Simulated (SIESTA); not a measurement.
## In3SbTe2: 7 runs along one coordinate

System: In3SbTe2 (P-3m1, 6 atoms in the cell).
Method: Kohn-Sham DFT of a periodic cell, PBE, PseudoDojo 0.4 standard, converted to PSML, no spin polarisation (SIESTA 5.4.2).

The 7 runs differ only in the geometry, by an even scaling of the cell at fixed fractional positions. The structure derives from a Materials Project entry.

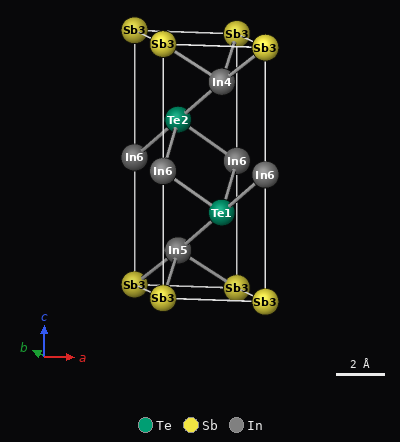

Figure 1. The structure of run 4 (ball-and-stick view of the cell of the calculation, seen slightly off an axis; atoms are numbered from 1 in the order of the input). An atom can appear more than once, as a periodic image.

### Input of run 4
```
SystemName                      In3SbTe2
SystemLabel                     In3SbTe2
NumberOfSpecies                 3
NumberOfAtoms                   6
%block ChemicalSpeciesLabel
  1  52 Te
  2  51 Sb
  3  49 In
%endblock ChemicalSpeciesLabel

LatticeConstant                 1.0 Ang
%block LatticeVectors
     4.4280963236     0.0000000000     0.0000000000
    -2.2140481618     3.8348439066     0.0000000000
     0.0000000000     0.0000000000    10.7564470000
%endblock LatticeVectors
AtomicCoordinatesFormat         Fractional
%block AtomicCoordinatesAndAtomicSpecies
     0.6666666667     0.3333333333     0.3283140000  1  Te
     0.3333333333     0.6666666667     0.6716860000  1  Te
     0.0000000000     0.0000000000     0.0000000000  2  Sb
     0.6666666667     0.3333333333     0.8430740000  3  In
     0.3333333333     0.6666666667     0.1569260000  3  In
     0.0000000000     0.0000000000     0.5000000000  3  In
%endblock AtomicCoordinatesAndAtomicSpecies

%block kgrid.MonkhorstPack
    7   0   0  0.0
    0   7   0  0.0
    0   0   3  0.0
%endblock kgrid.MonkhorstPack
XC.Functional                   GGA
XC.Authors                      PBE
PAO.BasisSize                   DZP
PAO.EnergyShift                 0.003 Ry
Mesh.Cutoff                     500 Ry
OccupationFunction              FD
ElectronicTemperature           0.05 eV
MaxSCFIterations                120
SCF.MustConverge                false
SCF.Mixer.Method                Pulay
SCF.Mixer.Weight                0.25
SCF.Mixer.History               8
SCF.DM.Tolerance                5.0e-05
SCF.H.Tolerance                 1.0e-03 eV
WriteForces                     true
Charge.Mulliken                 end
Charge.Hirshfeld                end
Charge.Voronoi                  end
SaveRho                         true
SaveElectrostaticPotential      true
%block PAO.Basis
  Te 4
  n=5 0 2
    5.635 0.000
  n=5 1 2
    7.297 0.000
  n=4 2 2
    3.260 0.000
  n=5 2 1
    7.297
  Sb 4
  n=5 0 2
    5.984 0.000
  n=5 1 2
    7.890 0.000
  n=4 2 2
    3.483 0.000
  n=5 2 1
    7.890
  In 4
  n=5 0 2
    6.996 0.000
  n=5 1 2
    9.500 0.000
  n=4 2 2
    4.106 0.000
  n=5 2 1
    9.500
%endblock PAO.Basis
```

Command:
```bash
siesta In3SbTe2.fdf > In3SbTe2.out 2>&1
```

Run 3 has the same physical settings and fractional positions; its lattice vectors (Å) are:
```
   4.398377    0.000000    0.000000
  -2.199188    3.809106    0.000000
   0.000000    0.000000   10.684254
```

### Results, with one run withheld

| run | volume per atom (Å³) | free energy per atom, from the lowest run given (meV) | pressure (GPa) |
| --- | --- | --- | --- |
| 1 | 28.616 | 19.36 | 3.30 |
| 2 | 29.225 | 9.01 | 2.19 |
| 3 | 29.834 | ? | ? |
| 4 | 30.443 | 0.00 | 0.25 |
| 5 | 31.051 | 0.58 | −0.52 |
| 6 | 31.660 | 3.89 | −1.21 |
| 7 | 32.269 | 9.78 | −1.88 |

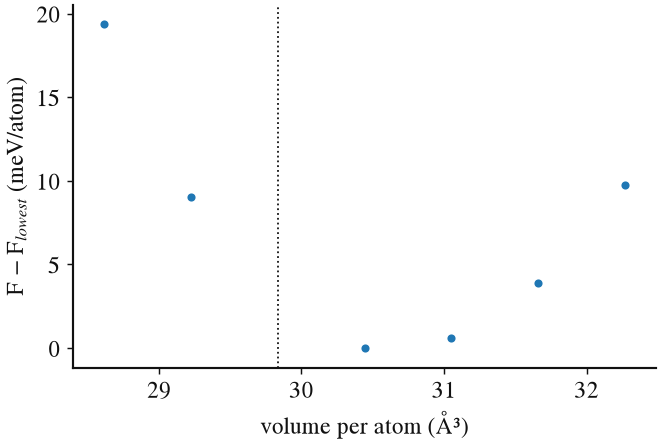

Figure 2. Free energy per atom of the runs given; the dotted line marks run 3.

Fit the runs given and predict run 3.

A cubic polynomial in V^(−2/3) (the Birch–Murnaghan form), fitted to the 6 runs given, misses them by at most 0.03 meV per atom. With x = V^(−2/3) − 0.10244 Å⁻², it reads F = −0.052731 + 526.82 x + 8.4392e+05 x² + 4.3196e+06 x³ (meV per atom). At run 3 it gives 2.71 meV per atom, and the run itself gives 2.61. The slope of the fit gives a pressure −dF/dV of 1.16 GPa there, and the run prints 1.20 GPa. The fit has its minimum at 30.640 Å³ per atom, where V d²F/dV² gives 40.7 GPa. Cell shape and fractional positions are held, so this is the stiffness under even scaling; the relaxed bulk modulus wasn't computed.

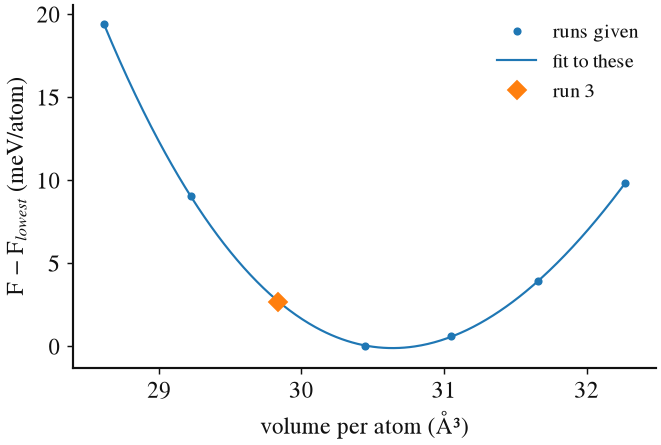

Figure 3. The fit and the withheld run.

### Some lines of the output (run 3)
```
[...]
outcell: Cell volume (Ang**3)        :    179.0027
stepf: Fermi-Dirac step function
siesta: Etot    =    -13605.082981
siesta: FreeEng =    -13605.099378
        iscf     Eharris(eV)        E_KS(eV)     FreeEng(eV)     dDmax    Ef(eV) dHmax(eV)
siesta: E_KS(eV) =           -13605.7726
siesta: E_KS - E_eggbox =    -13605.7726
siesta: Etot    =    -13605.772573
siesta: FreeEng =    -13605.792464
siesta:         Fermi =      -4.297810
siesta: Cell volume =        179.002736 Ang**3
    Orbital volume contribution        =           8.894186 eV
```

Notes: Points of doubt noted for this run: mulliken charges of long orbitals. With a small basis of atomic orbitals these values can differ much from converged plane-wave results.

Timing: 7 timed runs behind this (PBE single point; inputs of 6 atoms) took 3.3 to 4.1 min of wall time each (median 3.6 min), on one thread of AMD EPYC 7R43 (Zen 3). The hosts were shared, so the times are rough.
